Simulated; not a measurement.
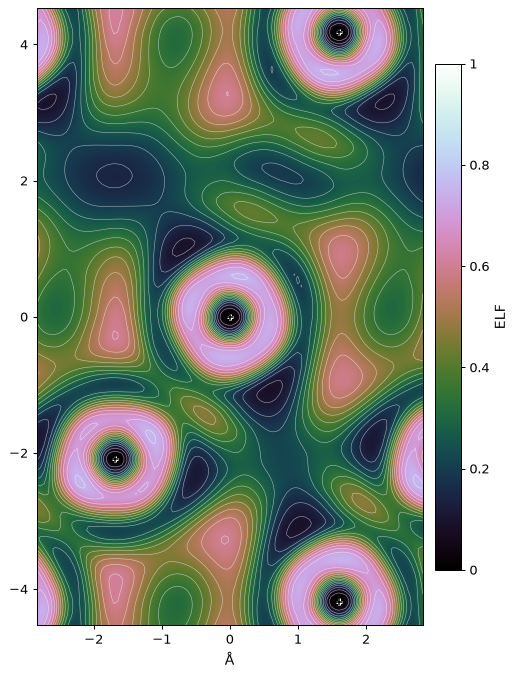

The electron localisation function on a plane through atoms (crosses mark nuclei in the plane).

Theory: DFT PBEsol, scalar-relativistic, plane waves, PAW.

Candidates:
A. Ta, a = 4.97 Å, b = 4.97 Å, c = 8.37 Å, α = 90.00°, β = 90.00°, γ = 120.00°. Space group P1; a structure from a database of computed crystals, not necessarily the ambient phase; changed on purpose from its base cell (atom 1 (Ta) moved +0.075 A along Cartesian [1 -1 0]); not relaxed (largest force 0.8 eV/Å).
B. Ti2O, a = 2.95 Å, b = 2.95 Å, c = 4.72 Å, α = 90.00°, β = 90.00°, γ = 120.00°. Space group P-3m1; computed without spin polarisation.
C. Hf3HCO6 (slab), a = 3.57 Å, b = 3.57 Å, c = 27.38 Å, α = 90.00°, β = 90.00°, γ = 120.00°. Relaxed with some atoms or directions held in place (force components of up to 1.0 eV/Å remain); spin-polarised.

Q: Which candidate gave the map?

A: Candidate A: Ta on the (010) plane of the conventional cell, which holds Ta. Ta–Ta (2.68 Å): the ELF is about 0.35 at the midpoint.

Wall times: PBEsol single point (2 runs, 3 to 8 atoms), 6.2 to 88 s each on 1 to 2 threads; PBEsol relaxation (11 atoms), 73 s on 2 threads. They ran on AMD EPYC 9R45 (Zen 5) or Arm Neoverse V1. Each time covers all that its run computed. The hosts were shared, and the program was a development build.
